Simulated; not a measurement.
Read the following structure.

```xyz
10
Lattice="4.2323 0.0000 0.0000 0.0000 4.2323 0.0000 0.0000 0.0000 9.9047" Properties=species:S:1:pos:R:3 pbc="T T T"
Ru    0.0000    2.1161    2.4762
Ru    2.1161    0.0000    2.4762
Si    0.0000    0.0000    3.6489
Si    2.1161    2.1161    1.3035
Ce    0.0000    0.0000    0.0000
Ru    2.1161    0.0000    7.4285
Ru    0.0000    2.1161    7.4285
Si    2.1161    2.1161    8.6012
Si    0.0000    0.0000    6.2558
Ce    2.1161    2.1161    4.9523
```

**What would you see if this were drawn?**

The solid is CeSi$_{2}$Ru$_{2}$. The structure has I4/mmm (No. 139) symmetry and a body-centred tetragonal lattice. Prototype: ThCr₂Si₂ type. Atoms per cell: 10 (2 Ce, 4 Si, 4 Ru). Around each Ce lie ten Si and eight Ru (3.26 to 3.65 Å to Si, 3.26 Å to Ru). Some metal-metal contacts may not be counted. The bonds build a three-dimensional framework.

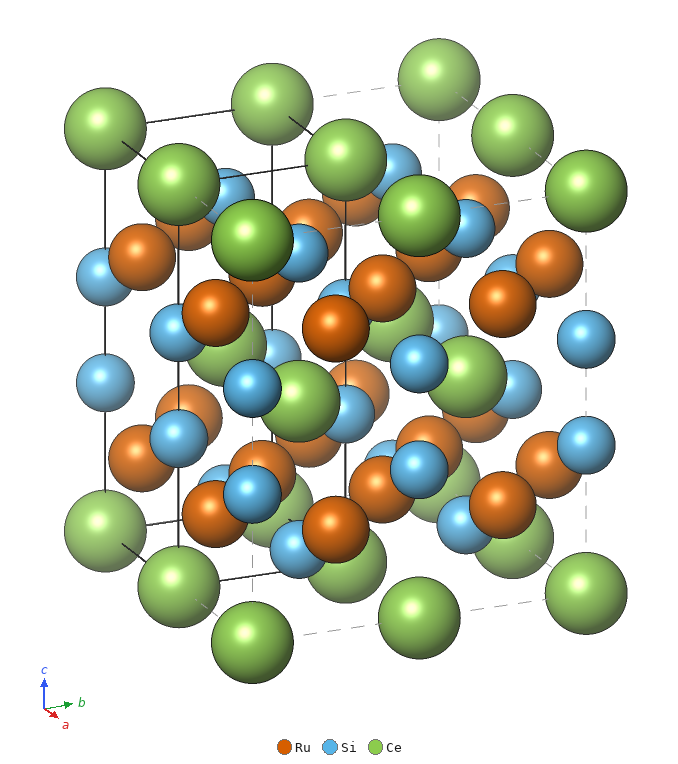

A spheres-only rendering, viewed slightly off an axis. Solid lines give the conventional unit cell, repeated here 2×2×1 times. Colours: cerium green, silicon blue, ruthenium orange.

The geometry is that of a structure as deposited in the Crystallography Open Database, scaled to 103.4 % of the listed volume, without relaxation. It went into a calculation with the program.

At this level of theory the cell isn't at rest (stretched, at -5 GPa), so its distances can differ from those at equilibrium, the more so the softer the solid.

Time and hardware: the run behind this (5 atoms in its input) took 6.1 min of wall time on one thread (processor not recorded). The program was a development build.
